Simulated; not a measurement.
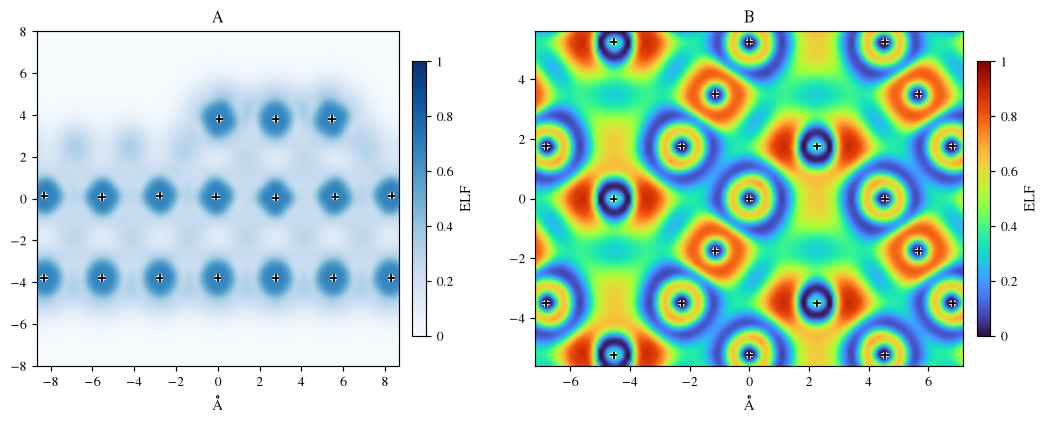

The ELF of 2 systems, each on a plane through atoms (crosses mark nuclei in the plane).

Method: DFT PBEsol, scalar-relativistic, plane waves, PAW.

System 1: Ti₂AlC, the (110) plane of the conventional cell. Space group P6₃/mmc; a cell that goes back to a database of computed crystals (as listed there, or changed since), not necessarily the ambient phase; computed without spin polarisation.

```xyz
8
Lattice="3.0379 0.0000 0.0000 -1.5190 2.6309 0.0000 0.0000 0.0000 13.6365" Properties=species:S:1:pos:R:3 pbc="T T T"
Ti    0.0000    1.7539    1.1356
Ti    1.5190    0.8770    7.9539
Ti    1.5190    0.8770   12.5009
Ti    0.0000    1.7539    5.6826
Al    0.0000    1.7539   10.2274
Al    1.5190    0.8770    3.4091
C     0.0000    0.0000    0.0000
C     0.0000    0.0000    6.8183
```

System 2: Pt (slab), the (010) plane of the calculation cell, a cut from vacuum to vacuum. Relaxed with some atoms or directions held in place (force components of up to 0.5 eV/Å remain).

```
Pt
1.0
    16.62301    0.00000    0.00000
     0.00000    2.77050    0.00000
     0.00000    0.00000   19.83616
Pt
27
Direct
  0.00000 0.00000 0.07562
  0.08333 0.50000 0.17438
  0.16667 0.00000 0.07562
  0.25000 0.50000 0.17438
  0.33333 0.00000 0.07562
  0.41667 0.50000 0.17438
  0.50000 0.00000 0.07562
  0.58333 0.50000 0.17438
  0.66667 0.00000 0.07562
  0.75000 0.50000 0.17438
  0.83333 0.00000 0.07562
  0.91667 0.50000 0.17438
  0.99534 0.00000 0.27207
  0.08180 0.50000 0.36343
  0.16667 0.00000 0.26956
  0.25153 0.50000 0.36343
  0.33800 0.00000 0.27207
  0.42689 0.50000 0.37742
  0.50066 0.00000 0.27465
  0.58696 0.50000 0.37011
  0.66667 0.00000 0.27115
  0.74638 0.50000 0.37011
  0.83267 0.00000 0.27465
  0.90645 0.50000 0.37742
  0.00445 0.00000 0.45919
  0.16667 0.00000 0.45943
  0.32888 0.00000 0.45919
```

Which map belongs to which system?

Answer. Panel A is system 2, Pt: the plane holds Pt. Pt–Pt (2.70 Å): the ELF is about 0.30 at the midpoint: no localised pair shows between them. Panel B is system 1, Ti₂AlC: the plane holds Ti, Al and C. Ti–C (2.09 Å): the ELF peaks at about 0.75 in the valence shell of C, 0.7 Å from its nucleus, and is about 0.25 at the midpoint.

Wall time of the runs: PBEsol cell relaxation (8 atoms), 19 s on 2 threads of Intel Xeon 6975P-C (Granite Rapids); PBEsol relaxation (27 atoms), 10 min on 4 threads of Intel Xeon Platinum 8488C (Sapphire Rapids). Launch command of the longer: `dft run input.yaml --threads 4 --pin off --max-ram 11264MiB --backend cpu --events-out ev --progress --plain --runs-dir out`. Each time covers all that its run computed. The hosts were shared, so the times are rough. The program was a development build.
